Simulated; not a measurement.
The coordinates of a crystal:

```xyz
4
Lattice="4.2652 0.0000 0.0000 -2.1326 3.6938 0.0000 0.0000 0.0000 6.6721" Properties=species:S:1:pos:R:3 pbc="T T T"
Mg    0.0000    0.0000    3.3361
Mg    0.0000    0.0000    0.0000
Te    0.0000    2.4625    1.6680
Te    2.1326    1.2313    5.0041
```

> Before looking at a picture, describe the arrangement of atoms.

The material is MgTe. Space group: P6_3/mmc (No. 194). Lattice: primitive hexagonal. Type of structure: nickel arsenide (NiAs) type. In the cell are 2 Mg, 2 Te, which makes 2 formula units. Mg is linked to six Te in an octahedral arrangement at 2.97 Å. Each Te atom is coordinated by six Mg in a distorted trigonal prismatic arrangement at 2.97 Å. The bonds build a three-dimensional framework.

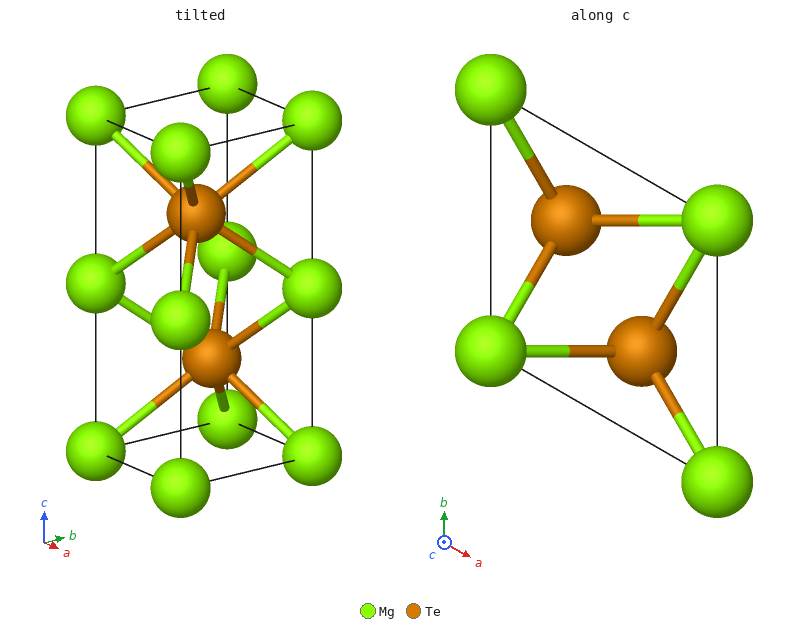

Ball-and-stick representation of a periodic structure, projected slightly off an axis and along the c axis. The parallelepiped is the conventional unit cell.

Its origin is a structure listed in the Materials Project. It was relaxed with DFT PBE, scalar-relativistic, plane waves, PAW under a constraint or pressure on the cell, so some stress remains.

Time and hardware: the PBE cell relaxation behind this (4 atoms in its input) needed 19 s of wall time on one thread of Arm Neoverse V2, with a peak memory of 0.41 GiB. The command was `dft run input.yaml --threads 1 --pin off --max-ram 2560MiB --backend cpu --events-out ev --progress --plain --runs-dir out`. The host was shared, and the program was a development build.
